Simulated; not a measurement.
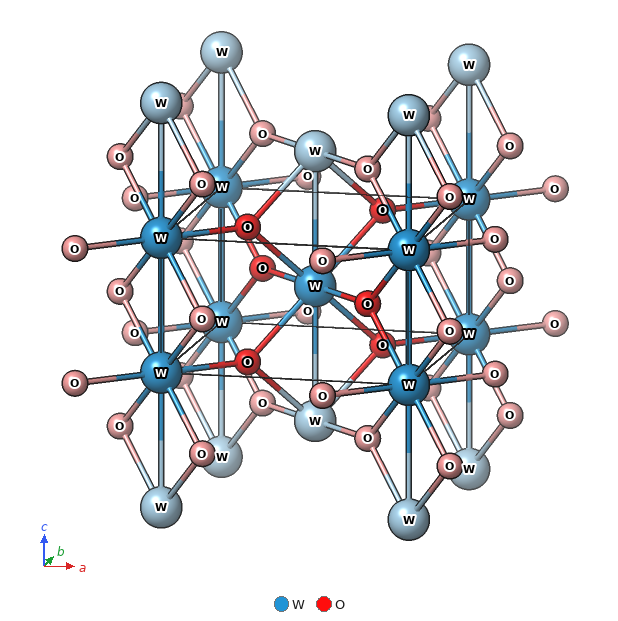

A ball-and-stick rendering, viewed slightly off an axis. The edges of the simulation cell are marked. Periodic images bonded to atoms of the box are shown as well, in fainter colours.

The input file of the run:
```yaml
crystal:
  lattice:
    - [4.9966657511, 0.0, 0.0]
    - [0.0, 4.9966657511, 0.0]
    - [0.0, 0.0, 2.7000042461]
  atoms:
    - { symbol: W, position: [0.0, 0.0, 0.0] }
    - { symbol: W, position: [0.5, 0.5, 0.5] }
    - { symbol: O, position: [0.2804463552, 0.2804463552, 0.0] }
    - { symbol: O, position: [0.2195536448, 0.7804463552, 0.5] }
    - { symbol: O, position: [0.7195536448, 0.7195536448, 0.0] }
    - { symbol: O, position: [0.7804463552, 0.2195536448, 0.5] }
basis:
  ecutwfc: 500
kpoints:
  mp_grid: { grid: [8, 8, 14] }
  band_path:
    path:
      - [[0.0, 0.0, 0.0], [0.0, 0.5, 0.0], [0.5, 0.5, 0.0], [0.0, 0.0, 0.0], [0.0, 0.0, 0.5], [0.0, 0.5, 0.5], [0.5, 0.5, 0.5], [0.0, 0.0, 0.5]]
      - [[0.0, 0.5, 0.0], [0.0, 0.5, 0.5]]
      - [[0.5, 0.5, 0.0], [0.5, 0.5, 0.5]]
    npoints: 14
hamiltonian:
  xc: r2scan
scf:
  occupations: { method: gaussian, width: 0.1 }
  n_extra_bands: 15
output:
  forces: true
  stress: true
  eigenvalues: true
  populations: true
  dos: { projected: true, de: 0.02, nscf_kmesh: { grid: [12, 12, 21] } }
  bader: true
  write_density: true
  write_potential: true
  elf: true
  volumetric_format: npy
```
Run as:
```sh
dft run input.yaml --threads 1 --pin off --max-ram 2560MiB --backend cpu --events-out ev --progress --plain --runs-dir out
```

Level of theory and settings: unnamed code, DFT r2SCAN, scalar-relativistic, plane waves, PAW, wavefunction cutoff 500 eV, the zone sampled with 8×8×14 points, Gaussian smearing of 0.1 eV, no spin polarisation.

> Predict the Bader charges.

W +2.36 e; O -1.18 e.

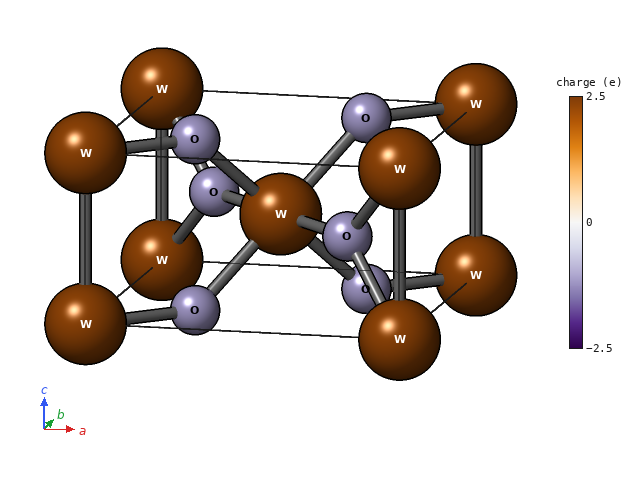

The atoms coloured by those charges.

It goes back to a structure as deposited in the Crystallography Open Database. Earlier steps of the study may have refined or changed the cell and positions. The program was used for an electronic-structure calculation on it.

At this level of theory the cell isn't at rest (stretched, at -7 GPa), so its distances can differ from those at equilibrium, the more so the softer the solid.

The r2SCAN single point behind this (6 atoms in its input) took 3.1 min of wall time on one thread of Arm Neoverse V1. The host was shared, and the program was a development build.
